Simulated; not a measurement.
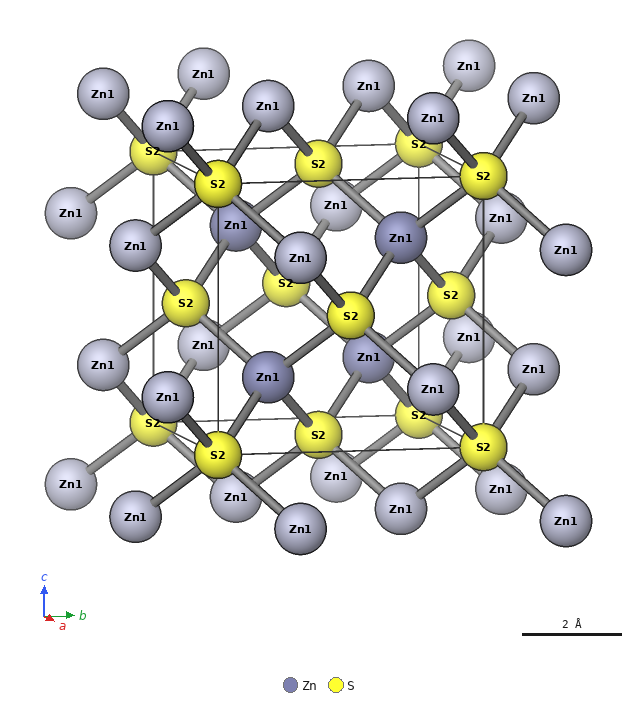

Fig. 1: The input geometry (ball-and-stick view of the cell 4 times as large as that of the calculation, set on its symmetry axes, seen slightly off an axis; neighbours outside the cell are drawn fainter; atoms are numbered from 1 in the order of the input). An atom can appear more than once, as a periodic image. Near neighbours in the periodic cell (some may lie outside the picture): Zn has 4 S at 2.41 Å; S has 4 Zn at 2.41 Å.

**Single-point calculation, with input and output: ZnS**

- system: ZnS (F-43m, 2 atoms in the cell)
- method: DFT r2SCAN, scalar-relativistic, plane waves, PAW, no spin polarisation

The structure derives from an entry of the Crystallography Open Database. It belongs to a series of runs on one base structure; here: volume × 1.10. Figures and captions count atoms from 1; the log counts them from 0 in places.

## What the program printed
```
Engine: dft, x86_64-unknown-linux-gnu
Pseudopotentials: kind: paw
Pseudopotential: Zn, paw, valence charge 12, recommended cutoff 500 eV (meta_gga), Zn.paw
Pseudopotential: S, paw, valence charge 6, recommended cutoff 500 eV (meta_gga), S.paw
Functional definition: r2SCAN
  parameter k0 = 0.174
  parameter k1 = 0.065
  parameter a1 = 4.9479
  exchange = r2scan_x(k0 = k0, k1 = k1, a1 = a1)
  correlation = r2scan_c
Crystal: 2 atoms, lattice volume = 43.040 Å³
Basis set: ecut = 500 eV, 1067 PW (Γ), exchange–correlation on 120×120×120 points (64 copies of the dense FFT grid, shifted against one another)
Bands: 13, of which v1, the nominal top of the filled ones, is band 9 counted from 1 (8 counted from 0)
Symmetry: 24 space group operations
Space group: F-43m (ITA 216), of the structure as read, at distance tolerance 3.5e-5 Å
k-points: 29 of 512 (time reversal used)
Non-local potential: Zn, projectors of the file, l = 0: 2, l = 1: 2, l = 2: 3, l = 3: 1
Non-local potential: S, projectors of the file, l = 0: 2, l = 1: 2, l = 2: 2
PAW form: soft (Blöchl's): semilocal exchange-correlation on the pseudo side does not see the compensation charge
PAW frozen core: Zn, regenerated for the run's functional (the file was generated under x = pbe(κ = 0.804, μ = 0.2195149727645171), c = pbe(β = 0.06672455060314922))
PAW frozen core: S, regenerated for the run's functional (the file was generated under x = pbe(κ = 0.804, μ = 0.2195149727645171), c = pbe(β = 0.06672455060314922))
PAW one-centre angular grid: Zn, 590 points (default); XC on 261 of its mesh's 2673 points in the sphere
PAW one-centre angular grid: S, 302 points (default); XC on 160 Gauss nodes
Initial density: superposition of atomic densities (neutral atoms: chi_scale 0, normalization atom), corrected by the library's trained network
Initial wavefunctions: pseudopotential atomic-orbital guess
Functional: x = r2scan, c = r2scan; τ floored in thin density (d = 2e-4 eV/Å³)
SCF iter   1: F=—  HF=-4233.374856 eV  |F-HF|=—  |Δ(HF+E_count)|=         —  Δρ=1.49e-2  dr2=4.60e-2  dr2_τ=4.79e-3  ethr=1.77e-3  ⟨swp⟩=6.2  Hψ=2392  notcnv=0
preconditioner: auto → none  [insulator: Δε(μ)=2.253 eV  Ē_g=12.631 eV  σ=0.020 eV  W_gap=1.00  n_scr=14 (ndim 8)  ℏωp=24.0 eV  f_vac=0.045  D(μ)=0.00/eV (n_scr^D=0)  ε∞_Penn≈4.6]
SCF iter   2: F=—  HF=-4233.373684 eV  |F-HF|=—  |Δ(HF+E_count)|=   1.17e-3  Δρ=3.97e-3  dr2=7.53e-3  dr2_τ=3.26e-4  ethr=2.55e-4  ⟨swp⟩=2.2  Hψ=965  notcnv=0
SCF iter   3: F=—  HF=-4233.369076 eV  |F-HF|=—  |Δ(HF+E_count)|=   4.61e-3  Δρ=2.84e-3  dr2=1.46e-3  dr2_τ=8.82e-6  ethr=4.18e-5  ⟨swp⟩=2.2  Hψ=732  notcnv=0
SCF iter   4: F=—  HF=-4233.369318 eV  |F-HF|=—  |Δ(HF+E_count)|=   2.42e-4  Δρ=1.82e-4  dr2=1.21e-5  dr2_τ=3.97e-7  ethr=8.11e-6  ⟨swp⟩=2.6  Hψ=795  notcnv=0
SCF iter   5: F=—  HF=-4233.369319 eV  |F-HF|=—  |Δ(HF+E_count)|=   6.98e-7  Δρ=2.75e-5  dr2=1.65e-7  dr2_τ=3.72e-8  ethr=6.73e-8  ⟨swp⟩=2.0  Hψ=638  notcnv=0
SCF iter   6: F=-4233.369319 eV  HF=-4233.369319 eV  |F-HF|=1.47e-8  |Δ(HF+E_count)|=   2.46e-7  Δρ=8.19e-6  dr2=1.34e-8  dr2_τ=1.71e-9  ethr=5.56e-10  ⟨swp⟩=9.0  Hψ=2819  notcnv=0
SCF 1 converged in 6 iterations: F = -4233.369319 eV  dr2 = 1.34e-8
  greatest PAW one-centre occupation: 0.984 electrons in one spin orbital (limit 2), on the Zn atom at site 0 (counted from 0), in its partial waves of l = 2
```

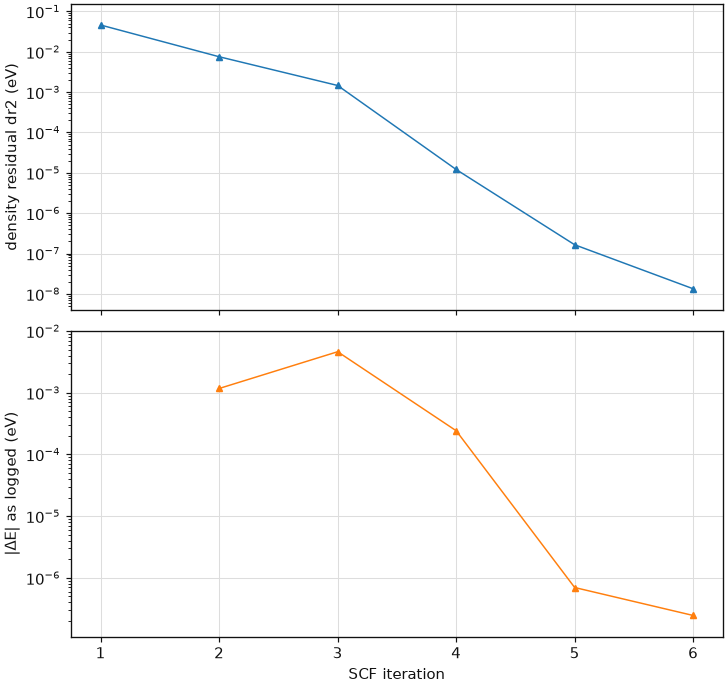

Fig. 2: Convergence of the self-consistent field: density residual dr2 and size of the energy change against the SCF iteration. The residual falls at every step.

```
SCF converged after 6 iterations
Free energy (F): -4233.369319 eV
Harris-Foulkes:  -4233.369319 eV  (|F-HF|=1.47e-8)
Internal energy: -4233.369319 eV  (E = F + TS)
E sigma→0 (E₀):  -4233.369319 eV
Fermi energy:    5.565281 eV
--- Per-component energies (eV) ---
  E_band       = -17.191392
  E_kinetic    = 235.148978
  E_local      = -2102.663155  (includes V_loc(G=0)·N_el)
  E_nonlocal   = 647.399321
  E_hartree    = 879.965277
  E_xc         = -214.355942
  E_vxc        = -146.239866  (∫ρ·V_xc dr)
  E_paw        = -2461.020694  (= ΣΔE_a)
  E_vpaw       = -418.023962  (= ΣTr[D̂ρ^β])
  E_aug_tail   = -0.000042  (compensation charges beyond the density's cutoff)
  E_vtau       = 7.258881  (kinetic-family band-sum trace: ∫τ·v_τ [+ j·A + Jᵃ·Aᵃ] dr)
  E_ewald      = -1217.550676
  E_core_change = -0.292385  (= ΣΔE_core)
  E_smearing   = -0.000000  (= −TS)
  E_closure    = -0.000000  (closes the sum)
  Σ components = -4233.369319   (vs F -4233.369319, Δ=0.00e0)
--- Forces (eV/Å), atoms counted from 1 ---
  atom   1  Zn    -0.00000000     0.00000000     0.00000000
  atom   2  S      0.00000000    -0.00000000    -0.00000000
  max |Σ_I F_I| component: 2.31e-17 eV/Å
--- Stress (GPa, compression-positive) ---
       -6.091762      -0.000000      -0.000000
        0.000000      -6.091762       0.000000
        0.000000       0.000000      -6.091762
  P = ⅓ Tr σ = -6.0918 GPa (-60.918 kbar)
--- Band table (eV; the first three rows and the last of 29) ---
  k-point 0: bands = ["-8.6601", "-1.7691", "-1.7691", "-1.7691", "-1.3369", "-1.3369", "4.4282", "4.4282", "4.4282", "6.7022", "11.3514", "11.3514", "11.3514"]
  k-point 1: bands = ["-8.5580", "-1.7588", "-1.7511", "-1.7511", "-1.3380", "-1.3380", "3.3994", "4.3002", "4.3002", "7.4998", "11.1913", "11.5850", "11.5850"]
  k-point 2: bands = ["-8.2939", "-1.7109", "-1.7109", "-1.6909", "-1.3352", "-1.3352", "1.7820", "4.0173", "4.0173", "8.1419", "11.6487", "11.9268", "11.9268"]
  k-point 28: bands = ["-7.5963", "-1.6266", "-1.5281", "-1.3709", "-1.3687", "-1.0157", "0.2120", "1.9664", "2.0254", "10.4709", "10.6061", "12.6759", "13.1027"]
```

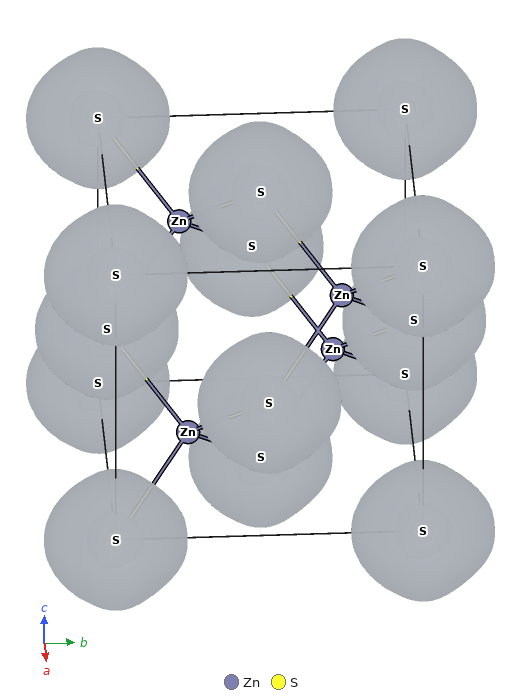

Fig. 3: Isosurface of the ELF at 0.65 (grey), seen at an oblique angle. Only the valence region is drawn (cores and ρ < 0.01 e/Å³ removed). Sticks mark near contacts. The outline is the cell set on symmetry axes. Values along some short contacts: Zn–S (2.41 Å): the ELF is about 0.60 at the midpoint. In a PAW calculation such maps are meaningful between the atoms, not at the nuclei.

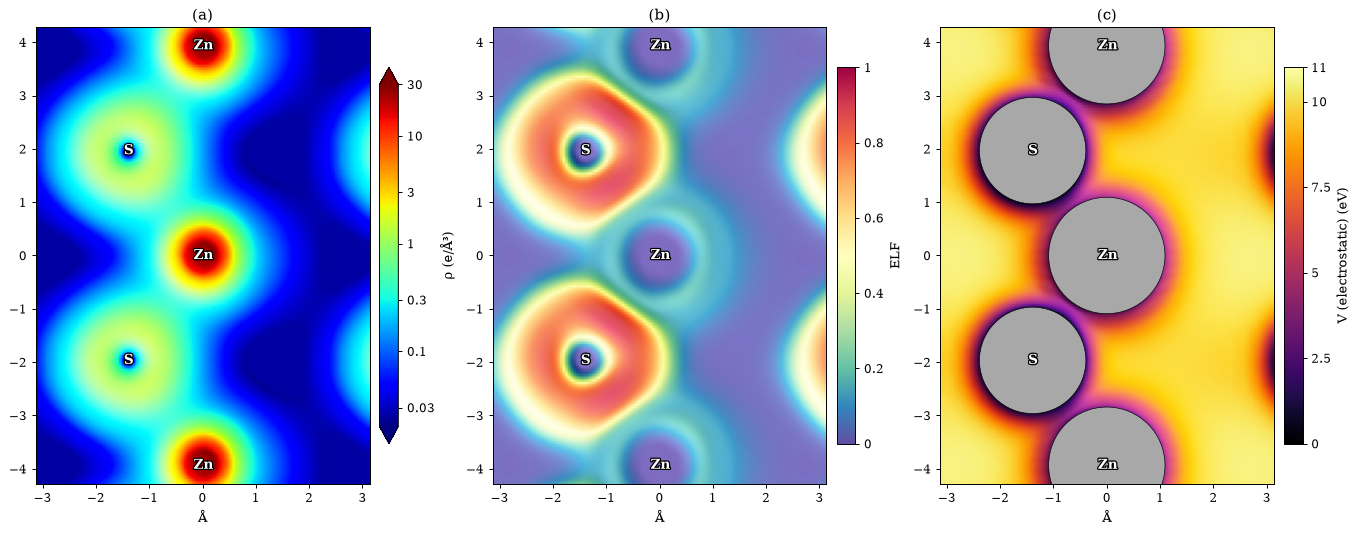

Fig. 4: (a) valence charge density (pseudo); (b) electron localisation function; (c) electrostatic potential (local pseudopotential plus Hartree) felt by an electron on the (101) plane of the conventional cell. Grey discs, where drawn, cover atomic cores. Zn–S (2.41 Å): ρ at the midpoint is about 0.46 e/Å³; the ELF is about 0.60 at the midpoint. Away from the nuclei the density in this plane falls to 0.01 e/Å³ at its lowest. Outside the cores the potential energy rises away from the atoms and is highest about 2.4 Å from the nearest atoms; outside the discs it spans about 10 eV, and its zero is arbitrary.

The run was set up as follows.

## The input
```yaml
crystal:
  lattice:
    - [0.0, 2.781511207, 2.781511207]
    - [2.781511207, 0.0, 2.781511207]
    - [2.781511207, 2.781511207, 0.0]
  atoms:
    - { symbol: Zn, position: [0.25, 0.25, 0.25] }
    - { symbol: S, position: [0.0, 0.0, 0.0] }
basis:
  ecutwfc: 500
kpoints:
  mp_grid: { grid: [8, 8, 8] }
hamiltonian:
  xc: r2scan
scf:
  occupations: { method: gaussian, width: 0.02 }
output:
  forces: true
  stress: true
  eigenvalues: true
  write_density: true
  write_potential: true
  elf: true
  volumetric_format: npy
```

Launch command:
```bash
dft run input.yaml --threads 1 --pin off --max-ram 2560MiB --backend cpu --events-out ev --progress --plain --runs-dir out
```

## Key numbers

```csv
quantity,value
outcome,converged
space group (tolerance 0.01 Å),F-43m (216)
electrons treated,18
free energy,−4233.3693 eV
Fermi energy,5.565 eV
gap on the k-point mesh,2.27 eV
pressure,−6.09 GPa
largest force (length of the vector),under 0.001 eV/Å
hardware,"1 thread of Intel Xeon @ 2.50GHz (Skylake/Cascade Lake), 189 GiB of memory available, shared host"
wall time,9.1 s
peak memory,0.46 GiB
```

The cell is under a tension of 6.1 GPa at this level, so it is not at its volume of zero pressure.
